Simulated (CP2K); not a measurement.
**LuAs: 6 runs along one coordinate**

System: LuAs (2 atoms in the cell).
Method: Kohn-Sham DFT of a periodic cell, PBE, GTH-PBE with UZH-DZVP basis, no spin polarisation (CP2K 2026.2).

The 6 runs differ only in the geometry, by an even scaling of the cell at fixed fractional positions. The structure derives from a Materials Project entry.

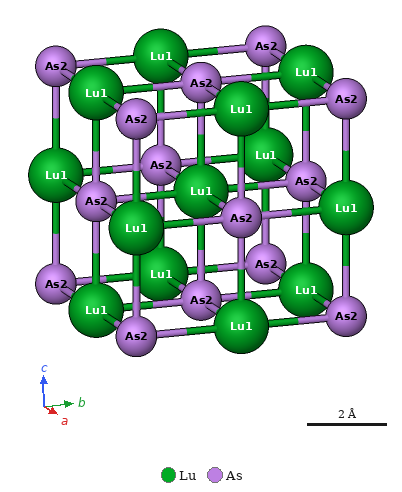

Figure 1. The structure of run 4 (ball-and-stick view of the cell 4 times as large as that of the calculation, set on its symmetry axes, seen slightly off an axis; atoms are numbered from 1 in the order of the input).

**Input of run 4**
```
&GLOBAL
  PROJECT luas_eos
  RUN_TYPE ENERGY_FORCE
  PRINT_LEVEL LOW
&END GLOBAL
&FORCE_EVAL
  METHOD QS
  STRESS_TENSOR ANALYTICAL
  &DFT
    BASIS_SET_FILE_NAME BASIS_MOLOPT_UCL
    BASIS_SET_FILE_NAME BASIS_MOLOPT_UZH
    POTENTIAL_FILE_NAME GTH_POTENTIALS
    WFN_RESTART_FILE_NAME previous-RESTART.kp
    &MGRID
      CUTOFF 450
      REL_CUTOFF 60
      NGRIDS 4
    &END MGRID
    &QS
      METHOD GPW
      EPS_DEFAULT 1.0E-10
    &END QS
    &KPOINTS
      SCHEME MONKHORST-PACK 8 8 8
      GAMMA_CENTERED T
      SYMMETRY T
      SYMMETRY_BACKEND SPGLIB
    &END KPOINTS
    &SCF
      SCF_GUESS RESTART
      EPS_SCF 1.0E-6
      MAX_SCF 100
      ADDED_MOS 10
      CHOLESKY OFF
      EPS_EIGVAL 1.0E-7
      &DIAGONALIZATION ON
        ALGORITHM STANDARD
      &END DIAGONALIZATION
      &MIXING ON
        METHOD BROYDEN_MIXING
        ALPHA 0.4
        BETA 1.5
        NBUFFER 8
      &END MIXING
      &SMEAR ON
        METHOD FERMI_DIRAC
        ELECTRONIC_TEMPERATURE 580.23
      &END SMEAR
    &END SCF
    &XC
      &XC_FUNCTIONAL PBE
      &END XC_FUNCTIONAL
    &END XC
    &PRINT
      &KPOINTS ON
      &END KPOINTS
      &MULLIKEN ON
      &END MULLIKEN
      &MO ON
        ENERGIES T
        OCCUPATION_NUMBERS T
        &EACH
          QS_SCF 0
        &END EACH
        ADD_LAST NUMERIC
      &END MO
    &END PRINT
  &END DFT
  &SUBSYS
    &CELL
      A 4.0403901306 0.0000000000 0.0000000000
      B 2.0201950653 3.4990804943 0.0000000000
      C 2.0201950653 1.1663601648 3.2989647273
      PERIODIC XYZ
    &END CELL
    &COORD
      SCALED
      Lu  0.5000000000 0.5000000000 0.5000000000
      As  0.0000000000 0.0000000000 0.0000000000
    &END COORD
    &KIND Lu
      BASIS_SET DZVP-MOLOPT-SR-GTH-q25
      POTENTIAL GTH-PBE-q25
    &END KIND
    &KIND As
      BASIS_SET DZVP-MOLOPT-PBE-GTH-q5
      POTENTIAL GTH-PBE-q5
      POTENTIAL_FILE_NAME POTENTIAL_UZH
    &END KIND
    &PRINT
      &ATOMIC_COORDINATES ON
      &END ATOMIC_COORDINATES
      &CELL ON
      &END CELL
    &END PRINT
  &END SUBSYS
  &PRINT
    &FORCES ON
    &END FORCES
    &STRESS_TENSOR ON
    &END STRESS_TENSOR
  &END PRINT
&END FORCE_EVAL
```

Command:
```bash
OMP_NUM_THREADS=4 cp2k.psmp -i luas_eos.inp -o luas_eos.out
```

Run 3 differs from it as follows:
```diff
-      A 4.0403901306 0.0000000000 0.0000000000
-      B 2.0201950653 3.4990804943 0.0000000000
-      C 2.0201950653 1.1663601648 3.2989647273
+      A 3.9868687276 0.0000000000 0.0000000000
+      B 1.9934343638 3.4527295997 0.0000000000
+      C 1.9934343638 1.1509098666 3.2552646847
```

**Results, with one run withheld**

| run | volume per atom (Å³) | free energy per atom, from the lowest run given (meV) | pressure (GPa) |
| --- | --- | --- | --- |
| 1 | 21.491 | 42.36 | 7.75 |
| 2 | 21.948 | 23.40 | 5.58 |
| 3 | 22.405 | ? | ? |
| 4 | 23.320 | 0.00 | 0.15 |
| 5 | 23.777 | 1.72 | −1.33 |
| 6 | 24.234 | 7.47 | −2.67 |

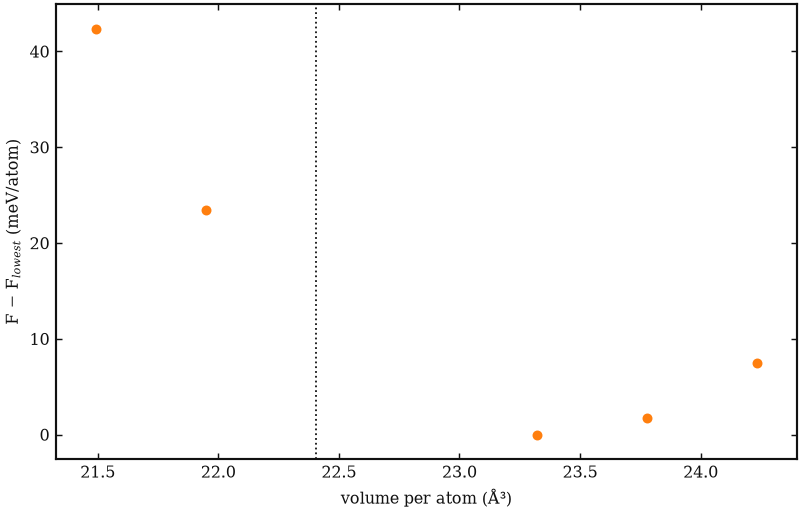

Figure 2. Free energy per atom of the runs given; the dotted line marks run 3.

What should run 3 give?

A cubic polynomial in V^(−2/3) (the Birch–Murnaghan form), fitted to the 5 runs given, misses them by under 0.01 meV per atom. With x = V^(−2/3) − 0.12396 Å⁻², it reads F = 2.206 + 2771.4 x + 8.6231e+05 x² − 3.7934e+05 x³ (meV per atom). At run 3 it gives 10.38 meV per atom, and the run itself gives 10.37. The slope of the fit gives a pressure −dF/dV of 3.59 GPa there, and the run prints 3.60 GPa. The fit has its minimum at 23.365 Å³ per atom, where V d²F/dV² gives 78.9 GPa: the bulk modulus at this level, since symmetry fixes the shape and the positions.

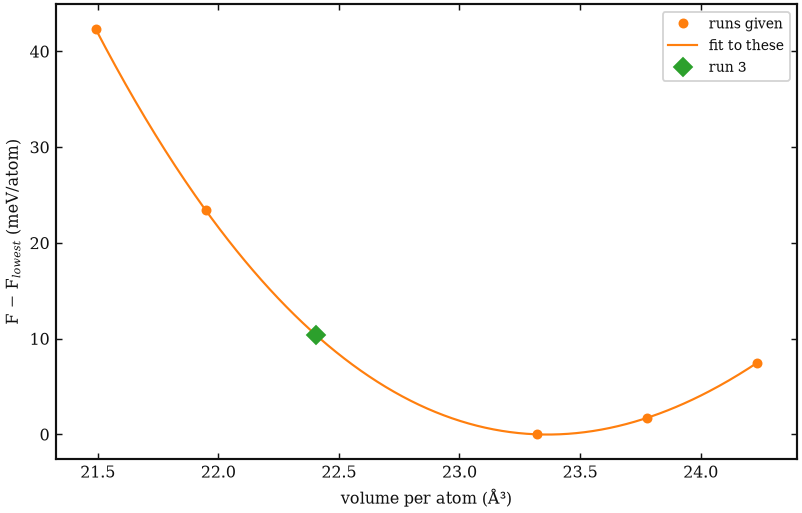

Figure 3. The fit and the withheld run.

**Some lines of the output (run 3)**
```
[...]
 CELL| Volume [angstrom^3]:                                            44.810605
 CELL_REF| Volume [angstrom^3]:                                        44.810605
                        Smear method:                                FERMI_DIRAC
  Step     Update method      Time    Convergence         Total energy    Change
  Fermi energy:                                                 0.28347322096620
  Total energy:                                              -269.13520275759157
  Total energy (extrapolated to T->0):                       -269.13516011682168
 MO| E(Fermi):            0.283473 a.u.          7.713699 eV
 MO| Band gap:            0.171007 a.u.          4.653331 eV
 MO| Band gap:            0.195598 a.u.          5.322489 eV
 MO| Band gap:            0.146077 a.u.          3.974960 eV
 MO| Band gap:            0.183764 a.u.          5.000471 eV
```

Cost: 6 timed runs behind this (PBE single point; inputs of 2 atoms) took 63 to 67 s of wall time each (median 66 s), on 4 threads of Arm Neoverse V1. The hosts were shared, so the times are rough.
